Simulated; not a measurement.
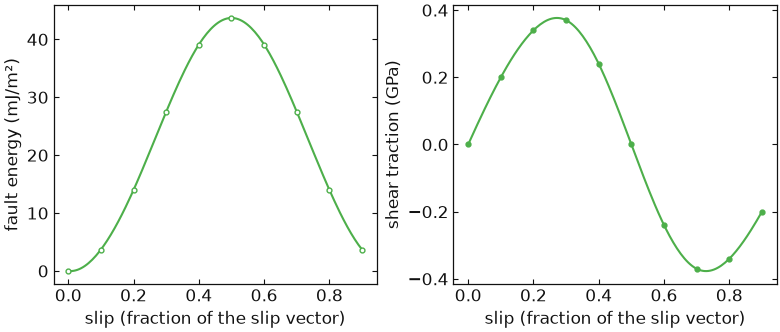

The plot gives the computed fault energy and shear traction against slip for Ga₂SeS, space group P-3m1 (No. 164).

Cell as given: a = 3.658 Å, b = 3.658 Å, c = 16.210 Å, α = 90.00°, β = 90.00°, γ = 60.00°; 8 atoms.

Calculation: rigid slide of a crystal across a plane by tilting cell vector c, one fault a cell, unrelaxed, by plane-wave density functional theory with PAW datasets, free energies less that of the undisturbed cell; scalar-relativistic. Level: PBEsol, no spin polarisation.

- wave cutoff: 420 eV
- k mesh: 8×8×2
- occupations: Gaussian
- smearing width: 0.05 eV
- k shift: (0, 0, 0) (mesh steps)
- start: relaxed
- height of the cut: 0 (fraction of cell vector c)
- slip vector: (1, 0) (multiples of cell vectors a and b)

The points at slip 0.6, 0.7, 0.8 and 0.9 follow from computed ones by symmetry.

Give the values behind the plot as a table.

```csv
slip (fraction of the slip vector),fault energy (mJ/m²),shear traction (GPa)
0.0,0.0,0.00
0.1,3.7,0.20
0.2,14.0,0.34
0.3,27.5,0.37
0.4,39.1,0.24
0.5,43.7,0.00
0.6,39.1,-0.24
0.7,27.5,-0.37
0.8,14.0,-0.34
0.9,3.7,-0.20
```

Run times: 6 of the runs behind this (PBEsol single point; inputs of 8 atoms) needed 5.8 to 27 s of wall time each (median 19 s), on 2 threads of Arm Neoverse V1. Launch command: `dft run input.yaml --threads 2 --pin off --max-ram 5120MiB --backend cpu --events-out ev --progress --plain --runs-dir out`. The hosts were shared with other jobs. The program was a development build.
